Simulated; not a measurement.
Consider this structure.

```yaml
crystal:
  lattice:
    - [2.50419, 0.00000, 0.00000]
    - [0.00000, 3.76980, 0.00000]
    - [0.00000, 0.00000, 25.68251]
  atoms:
    - { symbol: B, position: [0.50000, 0.75464, 0.29291] }
    - { symbol: N, position: [0.00000, 0.69747, 0.31894] }
    - { symbol: B, position: [0.00000, 0.56164, 0.37301] }
    - { symbol: N, position: [0.50000, 0.49431, 0.39859] }
    - { symbol: B, position: [0.50000, 0.35058, 0.45160] }
    - { symbol: N, position: [0.00000, 0.27886, 0.47702] }
    - { symbol: B, position: [0.00000, 0.12968, 0.52967] }
    - { symbol: N, position: [0.50000, 0.05554, 0.55490] }
    - { symbol: B, position: [0.50000, 0.90074, 0.60737] }
    - { symbol: N, position: [0.00000, 0.82529, 0.63189] }
    - { symbol: B, position: [0.00000, 0.66342, 0.68582] }
    - { symbol: N, position: [0.50000, 0.59382, 0.70709] }
```

### Before looking at a picture, describe the arrangement of atoms.

The solid is BN. The cell has 12 atoms, namely 6 B, 6 N. The numbers of neighbours within bonding distance are B 2 to 3 (mean 2.8) and N 2 to 3 (mean 2.8). The bonds build BN chains along [100].

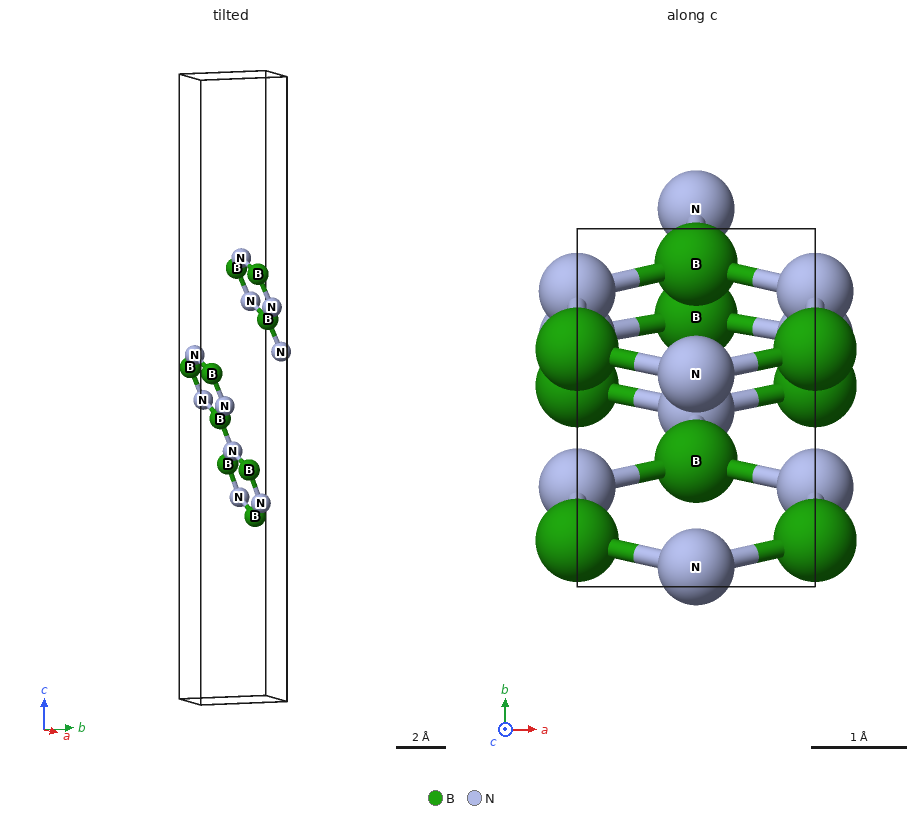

The figure gives a ball-and-stick picture of the atoms, viewed slightly off an axis and along the c axis. The frame is the simulation cell; atoms at its boundary are shown with their periodic copies.

The cell started as a structure based on an entry of the Materials Project, from which, or from its relaxed cell, a slab was cut. The atoms were relaxed in a fixed cell with DFT PBEsol, scalar-relativistic, plane waves, PAW.

The PBEsol relaxation behind this (12 atoms in its input) took 94 s of wall time on one thread of Intel Xeon 6975P-C (Granite Rapids), with a peak memory of 0.55 GiB. The command was `dft run input.yaml --threads 1 --pin off --max-ram 2560MiB --backend cpu --events-out ev --progress --plain --runs-dir out`. The host was shared, and the program was a development build.
